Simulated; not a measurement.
System: Al$_{2}$O$_{3}$.

Space group C2/c. This isn't the usual form at ambient conditions. The cell comes from a database of computed structures, not from a measurement.

```
Al O
1.0
     8.86695    0.00000    0.00000
     0.00000    5.73979    0.00000
    -2.18855    0.00000    4.65786
Al O
8 12
Direct
  0.16536 0.09261 0.08104
  0.66536 0.59261 0.08104
  0.33464 0.40739 0.91896
  0.83464 0.90739 0.91896
  0.16536 0.90739 0.58104
  0.66536 0.40739 0.58104
  0.33464 0.59261 0.41896
  0.83464 0.09261 0.41896
  0.28665 0.10603 0.85495
  0.78665 0.60603 0.85495
  0.00000 0.95736 0.75000
  0.50000 0.45736 0.75000
  0.21335 0.60603 0.64505
  0.71335 0.10603 0.64505
  0.21335 0.39397 0.14505
  0.71335 0.89397 0.14505
  0.00000 0.04264 0.25000
  0.50000 0.54264 0.25000
  0.28665 0.89397 0.35495
  0.78665 0.39397 0.35495
```

All numbers below come from an electronic-structure code, DFT PBE, scalar-relativistic, plane waves, PAW.

Q: What makes up the frontier states of this crystal?

A: It is gapped, with a Kohn–Sham gap of 4.6 eV on the k-point mesh.
- The top of the valence band: O 2p (over 95 %) by Löwdin projection on a minimal orbital set; in space O over 95 % and Al little.
- The bottom of the conduction band: Al 3s (50 %), O 2s (30 %) and Al 3p (15 %) by Löwdin projection on a minimal orbital set; in space O about 95 % and Al little. The two measures disagree here: the projection uses a minimal set of atomic orbitals, while the spatial cells share out diffuse density by volume.

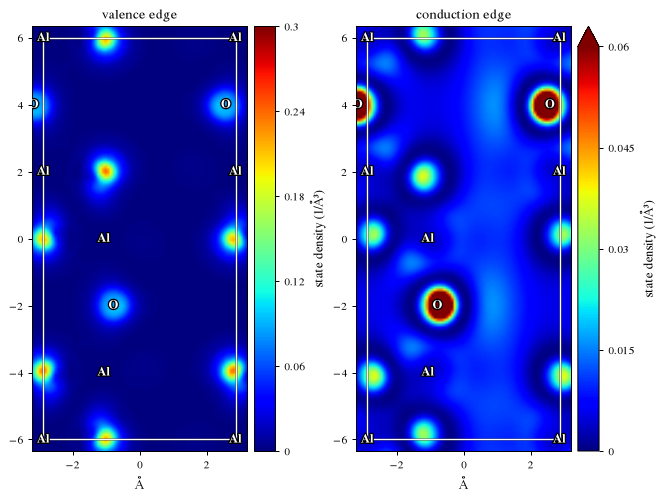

Computed densities of these states (windows −0.6 to 0.0 eV and +4.6 to +5.2 eV about the valence-band maximum) on the (101) plane of the conventional cell.

In a PAW calculation such maps are meaningful between the atoms, not at the nuclei.

Timing: of two timed runs behind this (inputs of 10 atoms), the shorter took 10 s of wall time and the longer 93 s, on 2 threads of Intel Xeon Platinum 8259CL (Skylake/Cascade Lake). Launch command: `dft run input.yaml --threads 2 --pin off --max-ram 4096MiB --backend cpu --events-out ev --progress --plain --runs-dir out`. The hosts were shared with other jobs. The program was a development build.
